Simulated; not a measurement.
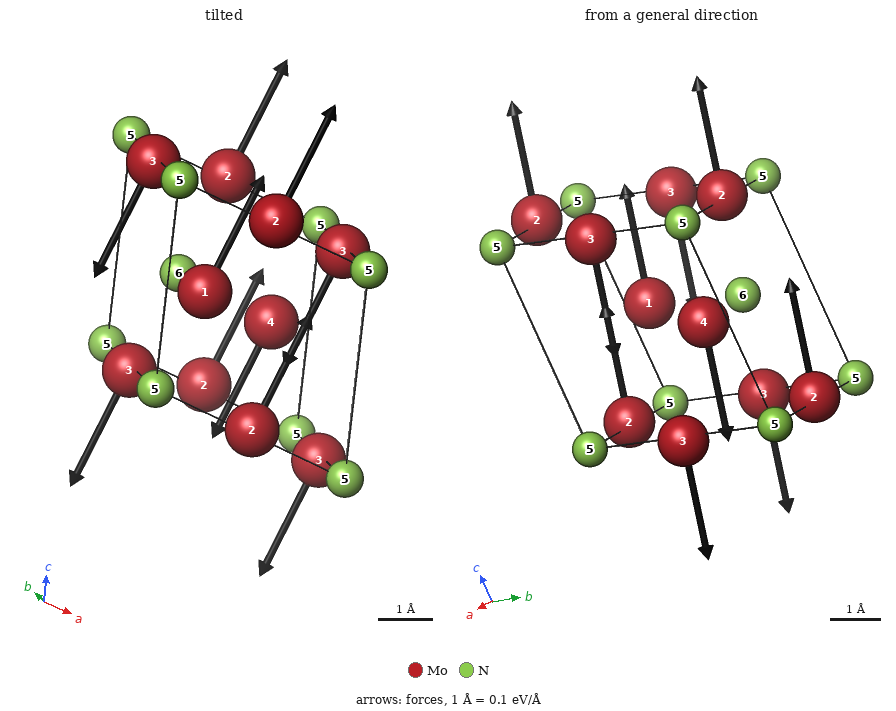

Crystal structure, spheres-only style, seen slightly off an axis and from a general direction. The wireframe shows the cell (the run's own, in a reduced setting). The arrows are the computed forces on the atoms.

System: Mo2N. Calculation details: unnamed code, DFT PBE, scalar-relativistic, plane waves, PAW; a kinetic-energy cutoff of 420 eV, k-points about 0.13 Å⁻¹ apart, Gaussian smearing of 0.15 eV, no spin polarisation.

Is the structure at rest?

Answer. No. The atoms still feel forces of up to about 0.2 eV/Å, above a usual threshold of 0.01 to 0.03 eV/Å.

Which atom is pushed hardest?

Answer. All Mo atoms, about 0.2 eV/Å.

The initial geometry was a structure as deposited in the Crystallography Open Database. The cell was then strained or its atoms displaced on purpose. It was the input of a calculation with the program.

The PBE single point behind this (6 atoms in its input) took 18 s (wall time) on 2 threads of AMD EPYC 7B13 (Zen 3), with a peak memory of 0.91 GiB. The host was shared, so the time is rough. The program was a development build.
